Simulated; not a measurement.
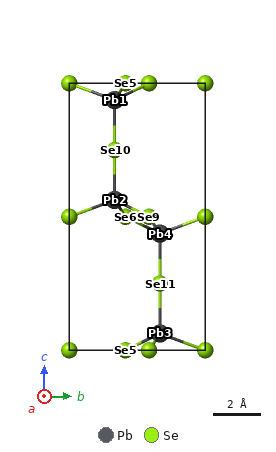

Solid PbSe$_{2}$ (a generated structure, set up in P6_322) (coarse preliminary run), before the relaxation. The picture is a ball-and-stick view of the cell of the calculation, seen along the a axis.

Case: O → Se, Si → Pb on all its sites, cell and atoms relaxed.

Computed with DFT r2SCAN, scalar-relativistic, plane waves, PAW.

The input:
```yaml
crystal:
  lattice:
    - [6.7781515847, 0.0, 0.0]
    - [-3.3890757923, 5.8700514631, 0.0]
    - [0.0, 0.0, 11.527904233]
  atoms:
    - { symbol: Pb, position: [0.6666666667, 0.3333333333, 0.937046069] }
    - { symbol: Pb, position: [0.6666666667, 0.3333333333, 0.562953931] }
    - { symbol: Pb, position: [0.3333333333, 0.6666666667, 0.062953931] }
    - { symbol: Pb, position: [0.3333333333, 0.6666666667, 0.437046069] }
    - { symbol: Se, position: [0.0, 0.4133082358, 0.0] }
    - { symbol: Se, position: [0.4133082358, 0.4133082358, 0.5] }
    - { symbol: Se, position: [0.5866917642, 0.0, 0.5] }
    - { symbol: Se, position: [0.5866917642, 0.5866917642, 0.0] }
    - { symbol: Se, position: [0.0, 0.5866917642, 0.5] }
    - { symbol: Se, position: [0.6666666667, 0.3333333333, 0.75] }
    - { symbol: Se, position: [0.3333333333, 0.6666666667, 0.25] }
    - { symbol: Se, position: [0.4133082358, 0.0, 0.0] }
basis:
  ecutwfc: 500
kpoints:
  mp_grid: { grid: [3, 3, 2] }
hamiltonian:
  xc: r2scan
scf:
  occupations: { method: gaussian, width: 0.1 }
output:
  forces: true
  stress: true
  eigenvalues: true
relax:
  adjacent_minimum: "off"
  f_tol: 0.05
  max_steps: 60
  cell: { stress_tol: 0.5 }
```

Launched with:
```bash
dft run input.yaml --threads 2 --pin off --max-ram 5120MiB --backend cpu --events-out ev --progress --plain --runs-dir out
```

Predict the outcome.

Answer. The energy falls by 2548 meV per atom in 9 accepted moves (11 points after the start). The largest force component goes from 6.2 to 0.039 eV/Å. Pressure: 41.36 GPa at the start and −0.07 GPa at the end. The line search rejected the trial step at point 9 of the run, counted from 0. The SCF was repeated once at an unchanged geometry on a basis and grid sized afresh for the cell, which shifted the energy by 0.6 meV per atom at most. The largest moves relative to the cell, 1.02 Å, are those of Se5, Se6, Se7, Se8, Se9 and Se12. Se12 goes along −a. Pb stays in place. The volume changes by +24.0 %, with a = b 6.778 → 6.850 Å (+1.1 %), c 11.528 → 13.991 Å (+21.4 %). Some distances before and after: Se5–Se12 4.852 → 3.131 Å, Pb1–Se12 2.168 → 2.702 Å, Pb1–Se10 2.156 → 2.617 Å. Bond angles that change, for instance: Pb2–Se9–Pb4 148.5° → 106.5°. The space group stays P6_322 (No. 182). The run took 4.1 min on 2 threads of Intel(R) Xeon(R) 6975P-C (Granite Rapids), with other jobs on the host, peak memory 2.1 GiB.

The end point in the same view:

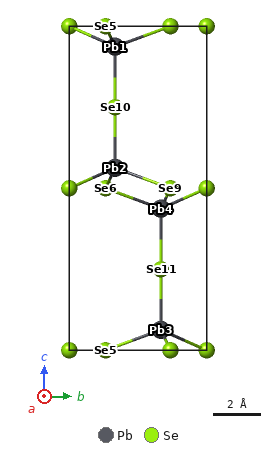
